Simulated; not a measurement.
```xyz
16
Lattice="6.5046 0.0000 0.0000 0.0000 6.5046 0.0000 0.0000 0.0000 7.5784" Properties=species:S:1:pos:R:3 pbc="T T T"
Li    0.0000    3.2523    1.8946
Li    3.2523    0.0000    5.6838
Li    3.2523    0.0000    1.8946
Li    0.0000    3.2523    5.6838
Eu    3.2523    3.2523    3.7892
Eu    0.0000    0.0000    0.0000
Ge    0.0000    0.0000    3.7892
Ge    3.2523    3.2523    0.0000
S     1.9617    1.9617    1.2642
S     5.2140    5.2140    5.0534
S     5.2140    1.2906    2.5251
S     1.9617    4.5429    6.3143
S     1.2906    1.2906    5.0534
S     4.5429    4.5429    1.2642
S     1.2906    5.2140    2.5251
S     4.5429    1.9617    6.3143
```

Space group I-42m; Hubbard U of 6 eV on Eu f only; spin-polarised.

The calculation used an electronic-structure code, DFT PBEsol+U, scalar-relativistic, plane waves, PAW.

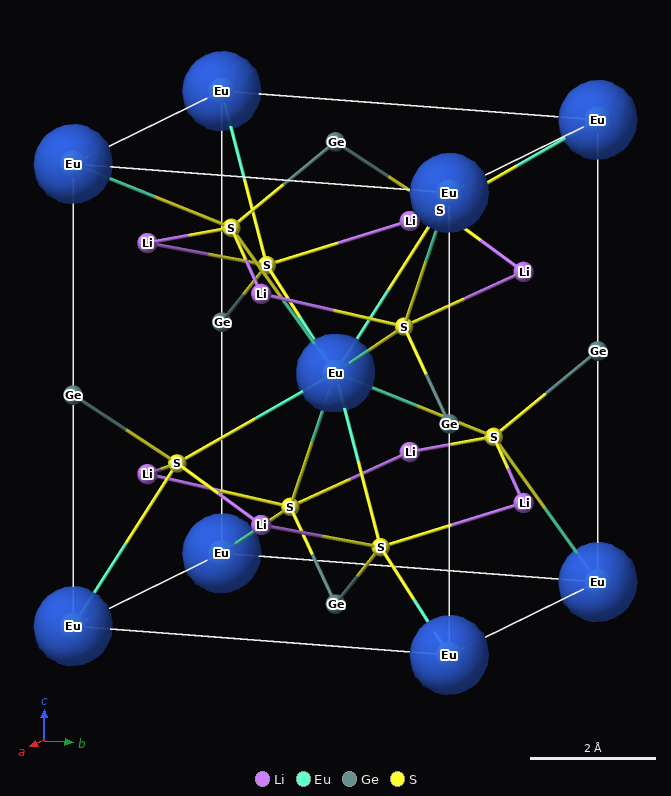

Li$_{2}$EuGeS$_{4}$. Isosurfaces of the spin density at +1.5 (blue) and −1.5 e/Å³ (red), seen slightly off an axis. Sticks mark near contacts.

The density is the valence pseudo-density of a PAW calculation; it isn't the true density close to the nuclei.

Which atoms carry the moments, and with what signs?

Answer. The largest spin moments sit on Eu: +6.9 μB (×2) in one cell of 16 atoms: parallel moments (a ferromagnetic arrangement) in this solution. The cell of the calculation (16 atoms) carries 14.0 μB of net spin moment. Only one sign reaches the isovalue.

Time and hardware: the PBEsol+U single point behind this (16 atoms in its input) took 4.3 s (wall time) on 8 threads of Arm Neoverse V1, with a peak memory of 0.72 GiB. Command: `dft run input.yaml --threads 8 --pin off --max-ram 14336MiB --backend cpu --events-out ev --progress --plain --runs-dir out`. The host was shared, and the program was a development build.
